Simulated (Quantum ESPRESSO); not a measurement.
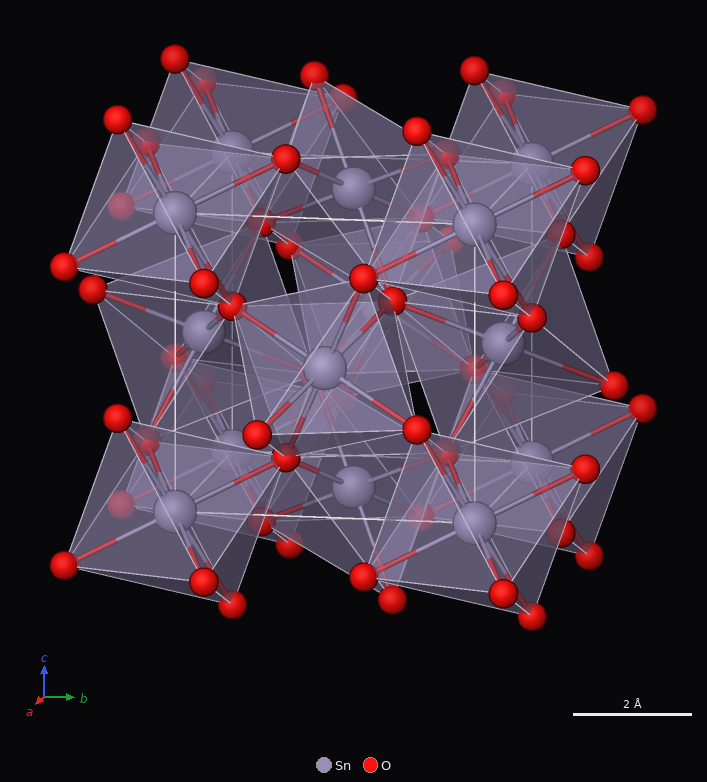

Figure 1. The structure (polyhedral view of the cell of the calculation, seen slightly off an axis; polyhedra are completed across the faces of the cell). An atom can appear more than once, as a periodic image.

# Electronic-structure run, with input and output: SnO$_{2}$ (part 1 of 2)

SnO$_{2}$ (Pa-3, 12 atoms in the cell), computed with Kohn-Sham DFT of a periodic cell, PBEsol, GBRV 1.5 PBEsol, no spin polarisation (Quantum ESPRESSO 7.5).

The structure derives from a Materials Project entry.

The program's output:
```
This program is part of the open-source Quantum ESPRESSO suite
     for quantum simulation of materials; please cite
         "P. Giannozzi et al., J. Phys.:Condens. Matter 21 395502 (2009);
         "P. Giannozzi et al., J. Phys.:Condens. Matter 29 465901 (2017);
         "P. Giannozzi et al., J. Chem. Phys. 152 154105 (2020);
          URL
     in publications or presentations arising from this work. More details at

     Message from routine setup:
     using ibrav=0 with symmetry is DISCOURAGED, use correct ibrav instead

     K-points division:     npool     =       2
     Subspace diagonalization in iterative solution of the eigenvalue problem:
     a serial algorithm will be used

     G-vector sticks info
     --------------------
     sticks:   dense  smooth     PW     G-vecs:    dense   smooth      PW
     Sum        4149    2077    577               200477    70751   10395

     Using Slab Decomposition

     bravais-lattice index     =            0
     lattice parameter (alat)  =       9.7798  a.u.
     unit-cell volume          =     935.3887 (a.u.)^3
     number of atoms/cell      =           12
     number of atomic types    =            2
     number of electrons       =       104.00
     number of Kohn-Sham states=           67
     kinetic-energy cutoff     =      68.0000  Ry
     charge density cutoff     =     544.0000  Ry
     scf convergence threshold =      2.4E-09
     mixing beta               =       0.5000
     number of iterations used =            8  plain     mixing
     Exchange-correlation= SLA  PW   PSX  PSC
                           (   1   4  10   8   0   0   0)

     celldm(1)=   9.779816  celldm(2)=   0.000000  celldm(3)=   0.000000
     celldm(4)=   0.000000  celldm(5)=   0.000000  celldm(6)=   0.000000

     crystal axes: (cart. coord. in units of alat)
               a(1) = (   1.000000   0.000000   0.000000 )
               a(2) = (   0.000000   1.000000   0.000000 )
               a(3) = (   0.000000   0.000000   1.000000 )

     reciprocal axes: (cart. coord. in units 2 pi/alat)
               b(1) = (  1.000000  0.000000  0.000000 )
               b(2) = (  0.000000  1.000000  0.000000 )
               b(3) = (  0.000000  0.000000  1.000000 )

     PseudoPot. # 1 for Sn read from file:
     sn_pbesol_v1.4.uspp.F.UPF
     Pseudo is Ultrasoft + core correction, Zval = 14.0
     Generated by new atomic code, or converted to UPF format
     Using radial grid of  891 points,  6 beta functions with:
                l(1) =   0
                l(2) =   0
                l(3) =   1
                l(4) =   1
                l(5) =   2
                l(6) =   2
     Q(r) pseudized with  8 coefficients,  rinner =    1.350   1.350   1.350
                                                       1.350   1.350

     PseudoPot. # 2 for O  read from file:
     o_pbesol_v1.2.uspp.F.UPF
     Pseudo is Ultrasoft + core correction, Zval =  6.0
     Generated by new atomic code, or converted to UPF format
     Using radial grid of  737 points,  5 beta functions with:
                l(1) =   0
                l(2) =   0
                l(3) =   1
                l(4) =   1
                l(5) =   2
     Q(r) pseudized with  8 coefficients,  rinner =    0.900   0.900   0.900
                                                       0.900   0.900

     atomic species   valence    mass     pseudopotential
     Sn               14.00   118.71000     Sn( 1.00)
     O                 6.00    15.99900     O ( 1.00)

     24 Sym. Ops., with inversion, found (18 have fractional translation)

   Cartesian axes

     site n.     atom                  positions (alat units)
         1        Sn     tau(   1) = (   0.0000000   0.0000000   0.0000000  )
         2        Sn     tau(   2) = (   0.5000000   0.0000000   0.5000000  )
         3        Sn     tau(   3) = (   0.5000000   0.5000000   0.0000000  )
         4        Sn     tau(   4) = (   0.0000000   0.5000000   0.5000000  )
         5        O      tau(   5) = (   0.6610980   0.8389020   0.1610980  )
         6        O      tau(   6) = (   0.8389020   0.1610980   0.6610980  )
         7        O      tau(   7) = (   0.1610980   0.6610980   0.8389020  )
         8        O      tau(   8) = (   0.3389020   0.3389020   0.3389020  )
         9        O      tau(   9) = (   0.6610980   0.6610980   0.6610980  )
        10        O      tau(  10) = (   0.8389020   0.3389020   0.1610980  )
        11        O      tau(  11) = (   0.1610980   0.8389020   0.3389020  )
        12        O      tau(  12) = (   0.3389020   0.1610980   0.8389020  )

     number of k points=    11  Fermi-Dirac smearing, width (Ry)=  0.0037
                       cart. coord. in units 2pi/alat
        k(    1) = (   0.0000000   0.0000000   0.0000000), wk =   0.0160000
        k(    2) = (   0.0000000   0.0000000   0.2000000), wk =   0.0960000
        k(    3) = (   0.0000000   0.0000000   0.4000000), wk =   0.0960000
        k(    4) = (   0.0000000   0.2000000   0.2000000), wk =   0.1920000
        k(    5) = (   0.0000000   0.2000000   0.4000000), wk =   0.1920000
        k(    6) = (   0.0000000   0.4000000   0.4000000), wk =   0.1920000
        k(    7) = (   0.2000000   0.2000000   0.2000000), wk =   0.1280000
        k(    8) = (   0.2000000   0.2000000   0.4000000), wk =   0.3840000
        k(    9) = (   0.2000000   0.4000000   0.4000000), wk =   0.3840000
        k(   10) = (   0.4000000   0.4000000   0.4000000), wk =   0.1280000
        k(   11) = (   0.0000000   0.4000000   0.2000000), wk =   0.1920000

     Dense  grid:   200477 G-vectors     FFT dimensions: (  80,  80,  80)

     Smooth grid:    70751 G-vectors     FFT dimensions: (  54,  54,  54)

     Check: negative core charge=   -0.000002

     Initial potential from superposition of free atoms

     starting charge      99.9998, renormalised to     104.0000
     Starting wfcs are   68 randomized atomic wfcs

     Self-consistent Calculation

     iteration #  1     ecut=    68.00 Ry     beta= 0.50
     Davidson diagonalization with overlap
     ethr =  1.00E-02,  avg # of iterations =  3.0

     total energy              =    -892.79153713 Ry
     estimated scf accuracy    <       3.27795655 Ry

     iteration #  2     ecut=    68.00 Ry     beta= 0.50
     Davidson diagonalization with overlap
     ethr =  3.15E-03,  avg # of iterations =  2.0

     total energy              =    -893.66992041 Ry
     estimated scf accuracy    <       0.64925180 Ry

     iteration #  3     ecut=    68.00 Ry     beta= 0.50
     Davidson diagonalization with overlap
     ethr =  6.24E-04,  avg # of iterations =  2.0

     total energy              =    -893.77189289 Ry
     estimated scf accuracy    <       0.03244748 Ry

     iteration #  4     ecut=    68.00 Ry     beta= 0.50
     Davidson diagonalization with overlap
     ethr =  3.12E-05,  avg # of iterations =  3.9

     total energy              =    -893.77377469 Ry
     estimated scf accuracy    <       0.00310760 Ry

     iteration #  5     ecut=    68.00 Ry     beta= 0.50
     Davidson diagonalization with overlap
     ethr =  2.99E-06,  avg # of iterations = 11.3

     total energy              =    -893.77442204 Ry
     estimated scf accuracy    <       0.00010642 Ry

     iteration #  6     ecut=    68.00 Ry     beta= 0.50
     Davidson diagonalization with overlap
     ethr =  1.02E-07,  avg # of iterations =  3.0

     total energy              =    -893.77448037 Ry
     estimated scf accuracy    <       0.00001779 Ry

     iteration #  7     ecut=    68.00 Ry     beta= 0.50
     Davidson diagonalization with overlap
     ethr =  1.71E-08,  avg # of iterations =  2.5

     total energy              =    -893.77448563 Ry
     estimated scf accuracy    <       0.00000040 Ry

     iteration #  8     ecut=    68.00 Ry     beta= 0.50
     Davidson diagonalization with overlap
     ethr =  3.89E-10,  avg # of iterations =  3.1

     total energy              =    -893.77448586 Ry
     estimated scf accuracy    <       0.00000005 Ry

     iteration #  9     ecut=    68.00 Ry     beta= 0.50
     Davidson diagonalization with overlap
     ethr =  4.71E-11,  avg # of iterations =  3.0

     total energy              =    -893.77448587 Ry
     estimated scf accuracy    <       0.00000003 Ry

     iteration # 10     ecut=    68.00 Ry     beta= 0.50
     Davidson diagonalization with overlap
     ethr =  3.30E-11,  avg # of iterations =  2.6

     End of self-consistent calculation

          k = 0.0000 0.0000 0.0000 (  8829 PWs)   bands (ev):

   -10.8086 -10.8086 -10.8086 -10.1379 -10.1379 -10.1379 -10.0853 -10.0853
   -10.0392 -10.0256 -10.0256 -10.0256  -9.9619  -9.9619  -9.9619  -9.8953
    -9.8953  -9.8953  -9.8909  -9.8909  -8.6511  -7.0076  -7.0076  -7.0076
    -6.0180  -5.2955  -5.2955  -5.2955   2.8526   2.8526   2.8526   4.8078
     4.8078   4.8078   5.1839   5.1839   7.4365   7.4365   7.4365   7.8714
     7.8714   7.8714   8.2286   8.8895   8.8895   8.8895   9.2105   9.2105
     9.6447   9.8913   9.8913   9.8913  10.4553  15.6037  15.6037  15.6037
    17.1789  17.1789  17.1789  18.3511  18.3511  18.3511  18.5643  21.1845
    21.1845  22.4743  22.4747

          k = 0.0000 0.0000 0.2000 (  8838 PWs)   bands (ev):

   -10.7667 -10.7645 -10.7543 -10.1854 -10.1698 -10.1690 -10.1291 -10.0849
   -10.0418 -10.0344 -10.0233 -10.0212  -9.9770  -9.9737  -9.9616  -9.9100
    -9.9040  -9.9024  -9.8972  -9.8946  -8.5395  -7.2271  -6.8531  -6.8156
    -6.0120  -5.4287  -5.3708  -5.3259   2.6372   2.7096   3.1905   4.8551
     4.9283   5.1277   5.1451   5.6447   7.0825   7.1121   7.1389   7.7076
     7.9845   8.0560   8.1795   8.6368   8.8726   8.9899   9.1430   9.1478
     9.4706   9.7878   9.8336   9.9151  11.4781  15.0764  15.1184  15.4011
    17.3422  17.5025  17.7534  18.2914  18.3815  18.5481  18.7245  20.6409
    21.2508  22.0420  22.1122

          k = 0.0000 0.0000 0.4000 (  8866 PWs)   bands (ev):

   -10.6716 -10.6686 -10.6002 -10.3794 -10.2932 -10.2856 -10.1087 -10.0908
   -10.0486 -10.0321 -10.0229 -10.0166  -9.9753  -9.9729  -9.9546  -9.9351
    -9.9195  -9.9176  -9.9008  -9.9006  -8.2090  -7.7171  -6.4866  -6.3486
    -6.1311  -5.8186  -5.4568  -5.4029   2.4127   2.4677   4.0990   4.9617
     5.0159   5.0479   5.8765   6.0621   6.3211   6.6582   6.6830   7.4838
     8.0033   8.2738   8.3861   8.5064   8.5618   8.8062   9.1486   9.2734
     9.4069   9.6168   9.9205   9.9483  12.8653  14.1186  14.6513  14.9123
    17.4894  17.5960  18.2118  18.4336  18.7969  19.1186  19.4273  19.7259
    21.3800  21.3989  21.5964

          k = 0.0000 0.2000 0.2000 (  8824 PWs)   bands (ev):

   -10.7572 -10.7178 -10.6837 -10.2549 -10.2384 -10.1616 -10.1365 -10.1081
   -10.0435 -10.0304 -10.0275 -10.0205  -9.9767  -9.9698  -9.9697  -9.9128
    -9.9109  -9.9071  -9.9041  -9.9024  -8.4211  -7.0778  -7.0499  -6.6778
    -6.0184  -5.5715  -5.4372  -5.3401   2.6044   2.9744   3.0144   4.8783
     5.0752   5.3239   5.3447   5.8201   6.3477   7.0112   7.7272   7.7303
     7.7749   7.9138   8.3794   8.4073   8.7612   8.8935   8.8943   9.2534
     9.3335   9.8198   9.8323   9.9151  12.0930  14.8574  14.9202  15.1788
    17.1678  17.7829  17.9562  18.3907  18.5368  18.7271  18.8285  20.6417
    20.9646  21.8673  22.0881

          k = 0.0000 0.2000 0.4000 (  8863 PWs)   bands (ev):

   -10.6765 -10.6041 -10.5865 -10.4027 -10.3388 -10.2396 -10.1572 -10.1403
   -10.0507 -10.0332 -10.0166 -10.0117  -9.9690  -9.9667  -9.9539  -9.9321
    -9.9239  -9.9177  -9.9110  -9.9085  -8.0730  -7.5598  -6.7016  -6.2636
    -6.2576  -5.7801  -5.5698  -5.4260   2.5823   2.6987   3.8064   4.7079
     5.0350   5.1947   5.7741   6.3729   6.5265   6.7823   6.8849   7.5756
     7.8707   8.1902   8.2410   8.4394   8.4925   8.6862   8.8987   9.1090
     9.4236   9.6140   9.9067   9.9413  13.2334  14.2765  14.6073  14.8411
    17.2208  17.5900  18.0662  18.2861  19.1264  19.4155  19.6021  19.9325
    21.3414  21.3673  21.5006

          k = 0.0000 0.4000 0.4000 (  8878 PWs)   bands (ev):

   -10.6231 -10.5680 -10.5181 -10.4722 -10.3571 -10.2714 -10.2006 -10.1781
   -10.0494 -10.0325 -10.0317 -10.0205  -9.9542  -9.9492  -9.9482  -9.9337
    -9.9329  -9.9266  -9.9233  -9.9206  -7.7005  -7.1877  -7.1543  -6.6552
    -6.0329  -5.7794  -5.6769  -5.5399   2.8851   3.2965   3.3102   4.0237
     5.5595   5.6260   5.8794   6.3841   6.7487   6.7998   6.9650   7.1887
     7.8658   7.9641   8.1121   8.1263   8.5587   8.8059   8.8626   8.9840
     9.5089   9.6348   9.7318   9.7441  13.8709  14.3700  14.4595  14.6538
    17.3598  17.6416  17.7901  17.9571  19.5347  19.6546  20.0836  20.3580
    20.9879  21.2045  21.5402

          k = 0.2000 0.2000 0.2000 (  8868 PWs)   bands (ev):
```

Run time: the PBEsol band structure behind this (12 atoms in its input) needed 12 min (wall time) on 2 MPI ranks of Arm Neoverse V1. The host was shared with other jobs.
